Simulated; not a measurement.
**Density-of-states calculation of Ba$_{2}$LaTaO$_{6}$ (part 2 of 2)**

Ba$_{2}$LaTaO$_{6}$ (disordered cell, 20 atoms in the cell); DFT PBEsol, scalar-relativistic, plane waves, PAW, no spin polarisation; cutoff 420 eV, 2×2×2 k-mesh, Gaussian smearing of 0.05 eV. The structure derives from a Materials Project entry. It belongs to a series of runs on one base structure; here: the glass on a finer mesh.

Geometry of the input (Å; fractional positions):
```
7.2505  0.0000  0.0000
0.0000  7.2505  0.0000
0.0000  0.0000  7.2505
Ba 0.3724  0.5211  0.5048
Ba 0.1546  0.2980  0.9230
Ba 0.6432  -0.0253  0.4154
Ba 0.9170  0.7519  0.8058
La 0.1296  0.9756  0.3100
La 0.8921  0.5457  0.3008
O  1.1029  0.2927  0.2855
O  0.7883  0.3953  0.9758
O  0.6925  0.6369  0.5005
O  0.1872  0.9605  -0.0347
O  0.4016  0.7740  0.2314
O  0.5975  0.8942  0.8097
O  0.4916  0.2477  0.6939
O  0.8782  0.1113  0.7309
O  0.8806  0.8430  0.1858
O  0.3107  0.6145  0.8721
O  0.0916  0.7288  0.4964
O  0.5249  0.1055  0.0815
Ta 0.4047  0.8298  0.9768
Ta 0.6673  0.1869  0.8685
```

**Output, continued**
```
  k-point 1: bands = ["-59.8816", "-59.7057", "-26.7647", "-26.6532", "-26.5824", "-26.5153", "-26.3631", "-26.3363", "-22.7686", "-22.4140", "-18.2647", "-18.1783", "-17.6758", "-17.6384", "-10.2387", "-9.9404", "-9.8966", "-9.5469", "-9.2444", "-9.1843", "-9.1470", "-9.0936", "-8.9433", "-8.7570", "-8.4826", "-8.3590", "-6.4537", "-6.4142", "-5.8848", "-5.5436", "-5.3249", "-4.5776", "-3.6814", "-3.5659", "-3.4625", "-3.3660", "-3.3380", "-3.2756", "-2.9922", "-2.9269",
      "-2.8795", "-2.7801", "-2.5158", "-2.5090", "3.0071", "3.3313", "3.4011", "3.4753", "3.5987", "3.6800", "3.9594", "4.0649", "4.2005", "4.3016", "4.4995", "4.5221", "4.7565", "5.0206", "5.1486", "5.2167", "5.4098", "5.4254", "5.4895", "5.5898", "5.6655", "5.8024", "5.8605", "6.0897", "6.1259", "6.1525", "6.1737", "6.3035", "6.3148", "6.4553", "6.4642", "6.6241", "6.6409", "6.8037", "7.0316", "7.2507",
      "10.5758", "11.0513", "11.1289", "11.4514", "11.5828", "11.6385", "11.7527", "11.7912", "11.9192", "11.9705", "12.0789", "12.1483", "12.2353", "12.2469", "12.3035", "12.3815", "12.4085", "12.4550", "12.5116", "12.5451", "12.6467", "12.6673", "12.8095", "12.8324", "12.8994", "13.0265", "13.0735", "13.1687", "13.2160", "13.3190", "13.3836", "13.6037", "13.8569", "13.9740", "14.1196", "14.3980", "14.4432", "14.5164", "14.5588", "14.7886",
      "14.8819", "15.0683", "15.3126", "15.3539", "15.4206", "15.5169", "15.6195", "15.7036", "15.7868", "15.9945", "16.0888", "16.2276", "16.3378", "16.4262", "16.5362", "16.6432", "16.9078", "17.0169", "17.1044", "17.1873", "17.2372", "17.3063", "17.3430", "17.3893", "17.4125", "17.4866", "17.5392", "17.6377", "17.6759", "17.7137", "17.7349", "17.8073", "17.8460", "17.8947", "17.9286", "18.0331", "18.0734", "18.0833", "18.0921", "18.1091",
      "18.1641", "18.1918", "18.2920", "18.3968", "18.4450", "18.5259", "18.6276", "18.7648", "18.8482", "19.0798", "19.3047", "19.5014", "19.7224", "20.0664", "20.1799", "20.3465", "20.5221", "20.6969", "20.8974", "21.2512", "21.4471", "21.7471", "22.1945", "22.4235", "22.4670", "22.5663", "22.7011", "22.8897", "23.0987", "23.2918", "23.5611", "23.6525", "23.9345", "24.0953", "24.2694", "24.4123", "24.6051", "24.7293", "25.0807", "25.2416",
      "25.3875", "25.4797", "25.5567", "25.7505", "25.8798", "25.9954", "26.1844", "26.3548", "26.4790", "26.6674", "26.8636", "26.9069", "27.0650", "27.1256", "27.2310", "27.4869", "27.7317", "27.9999", "28.1288", "28.1889"]
  k-point 2: bands = ["-59.8816", "-59.7057", "-26.7648", "-26.6532", "-26.5823", "-26.5153", "-26.3630", "-26.3364", "-22.7652", "-22.4181", "-18.2648", "-18.1763", "-17.6772", "-17.6389", "-10.2367", "-9.9027", "-9.7251", "-9.5639", "-9.4014", "-9.2122", "-9.1922", "-9.1265", "-8.8751", "-8.7019", "-8.5336", "-8.4357", "-6.4984", "-6.4140", "-5.9674", "-5.3353", "-5.1279", "-4.7420", "-3.6975", "-3.5686", "-3.4384", "-3.3550", "-3.3103", "-3.2102", "-2.9627", "-2.9525",
      "-2.9250", "-2.7959", "-2.6501", "-2.4610", "2.9465", "3.1427", "3.2660", "3.5292", "3.6200", "3.7381", "3.9069", "4.0130", "4.1534", "4.4122", "4.5609", "4.7656", "4.8725", "4.9597", "5.0765", "5.2416", "5.4377", "5.4757", "5.6369", "5.6847", "5.7472", "5.7791", "5.9249", "5.9255", "5.9979", "6.1355", "6.2030", "6.2778", "6.3307", "6.4512", "6.4946", "6.5599", "6.6655", "6.7182", "7.0182", "7.3070",
      "10.5116", "11.0901", "11.1120", "11.3622", "11.4102", "11.7128", "11.7258", "11.8104", "11.9324", "11.9578", "12.0726", "12.1735", "12.2760", "12.3143", "12.3487", "12.3696", "12.4035", "12.4782", "12.5100", "12.6003", "12.6462", "12.6801", "12.7526", "12.7753", "12.8282", "12.8722", "12.9861", "13.1661", "13.2718", "13.3095", "13.4875", "13.6702", "13.8239", "13.8995", "14.0795", "14.1259", "14.3376", "14.4348", "14.5019", "14.6580",
      "14.8409", "15.0133", "15.1554", "15.2972", "15.5150", "15.5415", "15.6648", "15.7856", "15.9587", "16.0890", "16.1854", "16.3578", "16.4778", "16.5205", "16.7076", "16.8538", "16.9525", "16.9749", "17.1274", "17.1906", "17.3101", "17.3620", "17.4402", "17.4531", "17.4908", "17.5242", "17.5593", "17.6465", "17.6784", "17.7374", "17.7604", "17.8246", "17.8715", "17.9430", "17.9890", "18.0079", "18.0503", "18.0726", "18.0870", "18.1255",
      "18.1958", "18.2884", "18.3508", "18.3754", "18.4187", "18.5228", "18.5508", "18.7152", "18.7660", "18.9920", "19.0777", "19.3379", "19.8483", "20.0898", "20.1381", "20.5019", "20.5291", "20.8753", "20.9356", "21.0675", "21.2952", "21.4857", "22.0041", "22.1470", "22.2845", "22.5915", "22.8123", "22.9741", "23.2819", "23.3845", "23.5182", "23.7538", "23.7925", "24.0174", "24.2974", "24.6767", "24.7290", "24.7940", "24.9921", "25.1308",
      "25.2972", "25.4718", "25.6523", "25.6664", "25.7616", "25.9780", "26.2672", "26.4361", "26.4635", "26.6747", "26.7496", "26.8307", "27.0600", "27.3873", "27.4461", "27.5066", "27.7435", "27.9553", "27.9991", "28.1271"]
  k-point 7: bands = ["-59.8816", "-59.7058", "-26.7648", "-26.6533", "-26.5823", "-26.5154", "-26.3631", "-26.3364", "-22.7647", "-22.4179", "-18.2661", "-18.1746", "-17.6761", "-17.6425", "-10.2941", "-9.8895", "-9.7518", "-9.5609", "-9.3490", "-9.1961", "-9.1594", "-9.1186", "-8.9148", "-8.6931", "-8.4868", "-8.4148", "-6.5152", "-6.3950", "-5.9822", "-5.3659", "-5.2747", "-4.6679", "-3.6817", "-3.5644", "-3.4631", "-3.3826", "-3.3350", "-3.2317", "-2.9702", "-2.9447",
      "-2.8906", "-2.8296", "-2.6981", "-2.3058", "2.9007", "3.1542", "3.3368", "3.4489", "3.5512", "3.7263", "3.9082", "4.1069", "4.2045", "4.3956", "4.5791", "4.6427", "4.8843", "5.0254", "5.0703", "5.1761", "5.2754", "5.5001", "5.6306", "5.6931", "5.7526", "5.8878", "5.9150", "5.9573", "6.0208", "6.1436", "6.2303", "6.3012", "6.3506", "6.4240", "6.4594", "6.6337", "6.7295", "6.7673", "6.8195", "7.3624",
      "10.8575", "11.0646", "11.2986", "11.3947", "11.4707", "11.4835", "11.6027", "11.8433", "11.9542", "12.0332", "12.0773", "12.1776", "12.2354", "12.2670", "12.2920", "12.4014", "12.4347", "12.5170", "12.5539", "12.6190", "12.6841", "12.7356", "12.7761", "12.8605", "12.8853", "13.0593", "13.0719", "13.1194", "13.3280", "13.4038", "13.5099", "13.6146", "13.7632", "13.9423", "14.1153", "14.1733", "14.2631", "14.4117", "14.6377", "14.8761",
      "14.9407", "15.0796", "15.1223", "15.2531", "15.3882", "15.4406", "15.5812", "15.6217", "15.7533", "15.8243", "16.0577", "16.2461", "16.3387", "16.4637", "16.5187", "16.6940", "16.8127", "16.9540", "17.0600", "17.1636", "17.2033", "17.2813", "17.3178", "17.3307", "17.3965", "17.4269", "17.4749", "17.5513", "17.5996", "17.6260", "17.7337", "17.8054", "17.8359", "17.8900", "17.9149", "17.9343", "17.9742", "17.9928", "18.0431", "18.0778",
      "18.1260", "18.1492", "18.1920", "18.2506", "18.2928", "18.3135", "18.4902", "18.5960", "18.7245", "18.7579", "19.8784", "20.0644", "20.3767", "20.4573", "20.5340", "20.7879", "20.8973", "20.9493", "21.1672", "21.4074", "21.5748", "21.7582", "21.7665", "21.9447", "22.3535", "22.5927", "22.6192", "22.7986", "23.0087", "23.1842", "23.4508", "23.5180", "23.7473", "24.0481", "24.1420", "24.2832", "24.5927", "24.7773", "24.8398", "25.0899",
      "25.2144", "25.4083", "25.6239", "25.8357", "26.1027", "26.2163", "26.3479", "26.4389", "26.4641", "26.7161", "26.8340", "27.0398", "27.0730", "27.4743", "27.6431", "27.7194", "27.9290", "28.0678", "28.1975", "28.2648"]
--- Löwdin populations: 20 sites ---
  site symbol       q [e]
     0     Ba      8.2007
     1     Ba      8.1911
     2     Ba      8.1792
     3     Ba      8.2262
     4     La     10.3519
     5     La     10.3233
     6      O      6.8005
     7      O      6.8206
     8      O      6.9167
     9      O      6.7542
    10      O      6.7845
    11      O      6.8393
    12      O      6.8671
    13      O      6.9043
    14      O      6.7238
    15      O      6.8872
    16      O      6.8292
    17      O      6.8595
    18     Ta     11.4553
    19     Ta     11.4841
  spilling = 0.010009 (of n_electrons = 160.000000)
--- Bader charges: 20 sites ---
  site symbol  charge [e]  shift [e]
     0     Ba      1.5209     0.0000
     1     Ba      1.5295     0.0000
     2     Ba      1.5060     0.0000
     3     Ba      1.5371     0.0000
     4     La      1.9337     0.0000
     5     La      1.9401     0.0004
     6      O     -1.3691     0.0002
     7      O     -1.2915     0.0019
     8      O     -1.3015     0.0007
     9      O     -1.2037     0.0031
    10      O     -1.2536     0.0022
    11      O     -1.2744     0.0017
    12      O     -1.2324     0.0029
    13      O     -1.2683     0.0020
    14      O     -1.2894     0.0000
    15      O     -1.2491     0.0026
    16      O     -1.3260     0.0001
    17      O     -1.3004     0.0011
    18     Ta      2.6990     0.0094
    19     Ta      2.6928     0.0082
  estimated error of the sums over rays = 3.7e-4 e
```

**File populations.tsv**
```
# site	symbol	l	j	q
# orbitals = lowdin
# n_electrons = 160.000000
# spilling = 0.010009
# projection_atom_La: [Kr 4d10] 4f0 5s2 5p6 5d1 6s2
0	Ba	0_5S	-	1.940923
0	Ba	0_6S	-	0.320507
0	Ba	1_5P	-	5.939261
1	Ba	0_5S	-	1.937860
1	Ba	0_6S	-	0.314825
1	Ba	1_5P	-	5.938366
2	Ba	0_5S	-	1.928125
2	Ba	0_6S	-	0.328036
2	Ba	1_5P	-	5.923042
3	Ba	0_5S	-	1.940694
3	Ba	0_6S	-	0.342834
3	Ba	1_5P	-	5.942665
4	La	0_5S	-	1.931967
4	La	0_6S	-	0.346199
4	La	1_5P	-	5.923443
4	La	2_5D	-	1.803603
4	La	3_4F	-	0.346714
5	La	0_5S	-	1.934292
5	La	0_6S	-	0.351743
5	La	1_5P	-	5.923757
5	La	2_5D	-	1.773963
5	La	3_4F	-	0.339501
6	O	0_2S	-	1.774490
6	O	1_2P	-	5.026029
7	O	0_2S	-	1.783998
7	O	1_2P	-	5.036645
8	O	0_2S	-	1.802660
8	O	1_2P	-	5.114087
9	O	0_2S	-	1.771066
9	O	1_2P	-	4.983087
10	O	0_2S	-	1.773223
10	O	1_2P	-	5.011247
11	O	0_2S	-	1.777346
11	O	1_2P	-	5.061983
12	O	0_2S	-	1.807915
12	O	1_2P	-	5.059154
13	O	0_2S	-	1.814785
13	O	1_2P	-	5.089485
14	O	0_2S	-	1.756890
14	O	1_2P	-	4.966911
15	O	0_2S	-	1.806872
15	O	1_2P	-	5.080280
16	O	0_2S	-	1.774281
16	O	1_2P	-	5.054958
17	O	0_2S	-	1.793184
17	O	1_2P	-	5.066341
18	Ta	0_5S	-	1.963391
18	Ta	0_6S	-	0.463556
18	Ta	1_5P	-	5.970314
18	Ta	2_5D	-	3.058003
19	Ta	0_5S	-	1.966166
19	Ta	0_6S	-	0.472215
19	Ta	1_5P	-	5.973732
19	Ta	2_5D	-	3.072009
```

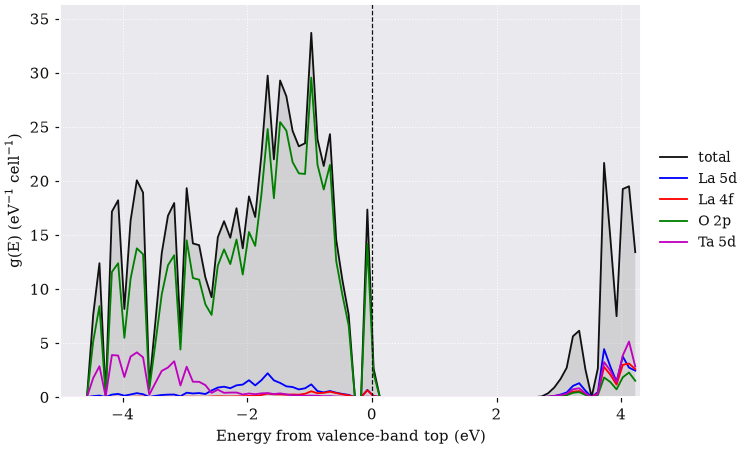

Density of states (projected on Löwdin-orthogonalised atomic shells), with energies from the valence-band top. There is a gap of 2.65 eV on the k-point mesh.

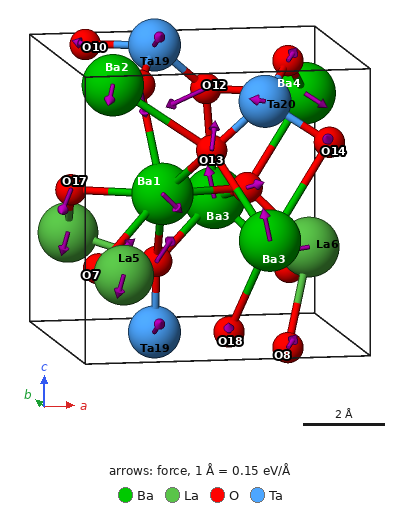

Forces on the atoms as pink arrows (ball-and-stick view of the cell of the calculation, seen slightly off an axis; atoms are numbered from 1 in the order of the input). The largest act on La6 (0.25 eV/Å); O17 (0.22 eV/Å); O12 (0.21 eV/Å); O7, O11 (0.19 eV/Å), among others. The geometry is not a stationary point of this energy.

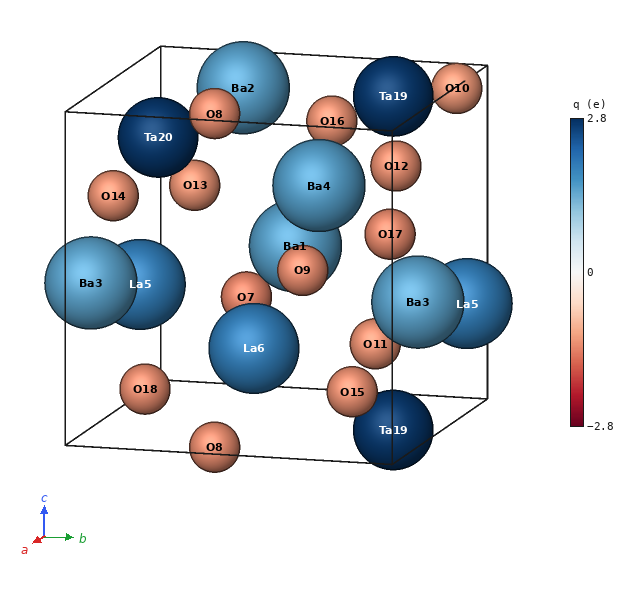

Bader charges, as the colour of each atom (spheres-only view of the cell of the calculation, seen slightly off an axis; atoms are numbered from 1 in the order of the input). By element: Ba +1.51 to +1.54, La +1.93 to +1.94, O −1.37 to −1.20 and Ta +2.69 to +2.70 e.

**Key numbers**

- outcome: converged
- electrons treated: 160
- free energy: −62143.9768 eV
- Fermi energy: 8.702 eV
- gap on the k-point mesh: 2.65 eV
- pressure: 0.13 GPa
- largest force (length of the vector): 0.249 eV/Å
- wall time: 28 s (CPU time 3.5 min)
- peak memory: 2.6 GiB

**Remarks**

Spin–orbit coupling is left out, which matters for Ta.

Hardware: 8 threads of Arm Neoverse V2. The host was shared, and the program was a development build.
